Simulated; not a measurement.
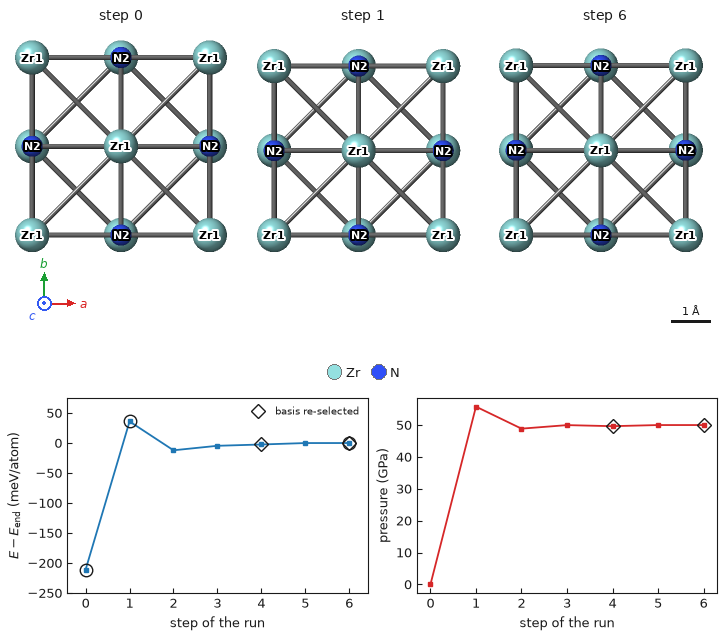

Frames of a relaxation of crystalline ZrN (set up in Fm-3m), marked on the history of the run. The picture is a ball-and-stick view of the conventional cell (4 times the calculation's cell), seen along the c axis. Lengths and directions refer to the drawn axes.

Case: relaxed at 50 GPa.

All numbers below come from an electronic-structure code, DFT PBEsol, scalar-relativistic, plane waves, PAW. Set-up: plane-wave cutoff 420 eV; k-point mesh 16 × 16 × 16; occupations fermi dirac; smearing width 0.15 eV; target pressure 50 GPa; no spin polarisation; cell and atoms relaxed; force threshold 0.001 eV/Å; at most 60 steps.

> What happens along the run?

Over 4 accepted moves (6 points after the start) the energy rises by 211 meV per atom. With the target pressure of 50 GPa, the enthalpy E + pV changes by −265 meV per atom. All forces vanish by symmetry, so only the cell relaxes. The pressure goes from 0.00 to 50.00 GPa. At 2 points the geometry stayed and the basis and grid were re-selected for the new cell (energy shift of 2.2 meV per atom at most each time). The atoms keep their places relative to the cell (all moves are under 0.005 Å). The drawn cell changes as follows: a = b = c 4.553 → 4.348 Å (−4.5 %); the volume changes by −12.9 %. Some distances before and after: Zr1–Zr1 3.220 → 3.074 Å, Zr1–N2 2.277 → 2.174 Å. The space group stays Fm-3m (No. 225). Energy changes below include the shifts from bases selected anew. From step 0 to 1: volume −13.9 %, energy +247 meV per atom. From step 1 to 6: volume +1.1 %, energy −36.0 meV per atom.

Timing: the PBEsol cell relaxation behind this (2 atoms in its input) needed 22 s of wall time on one thread of Arm Neoverse V1, with a peak memory of 0.34 GiB. The command was `dft run input.yaml --threads 1 --pin off --max-ram 3072MiB --backend cpu --events-out ev --progress --plain --runs-dir out`. The host was shared with other jobs. The program was a development build.
